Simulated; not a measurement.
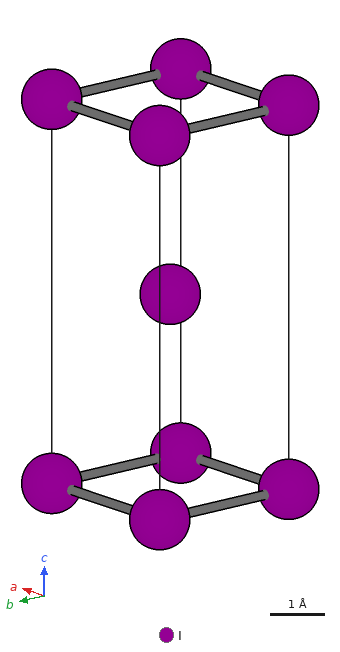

This is solid I (set up in Fmmm). The picture is a ball-and-stick view of the larger cell on standard axes (2 times the calculation's cell), seen from a free direction.

All numbers below come from an electronic-structure code, DFT PBEsol, scalar-relativistic, plane waves, PAW. Settings: plane-wave cutoff 420 eV; k-point mesh 14 × 14 × 14; occupations gaussian; smearing width 0.1 eV; no spin polarisation.

Change: The volume is changed by +3.0 %. The cell's shape and the atoms are relaxed at that volume.

> Predict the response.

The volume changes by +3.0 %, with a = b 3.173 → 3.179 Å (+0.2 %), c 7.536 → 7.733 Å (+2.6 %). No atom moves by more than 0.005 Å relative to the cell. Near-neighbour distances before and after: I–I 3.173 → 3.179 Å. The space group stays Fmmm (No. 69). Energy change: +1.0 meV per atom. Pressure: 0.0 GPa before, −0.3 GPa after. It is metallic before and after.

Drawn alike, the variant:

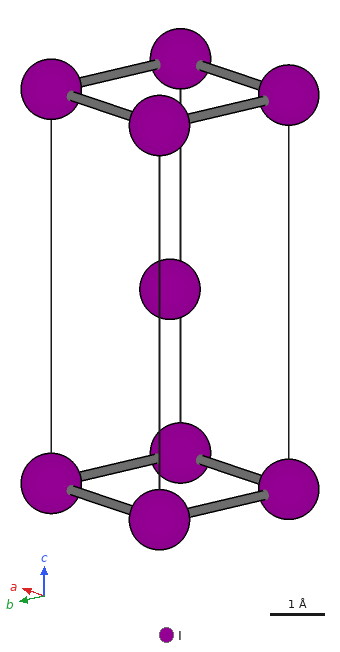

Limits of the set-up: an odd number of electrons was run without spin polarisation, which fails if the electron would localise; without a dispersion correction the spacing of layers or molecules that only dispersion holds together is unreliable.

Wall-clock times: PBEsol single point, 57 s; PBEsol fixed-volume relaxation, 64 s. They ran on one thread of virtual AMD Turin (Zen 5). Launch command: `dft run input.yaml --threads 1 --pin off --max-ram 2560MiB --backend cpu --events-out ev --progress --plain --runs-dir out`. Each time covers all that its run computed. The hosts were shared, so the times are rough. The program was a development build.
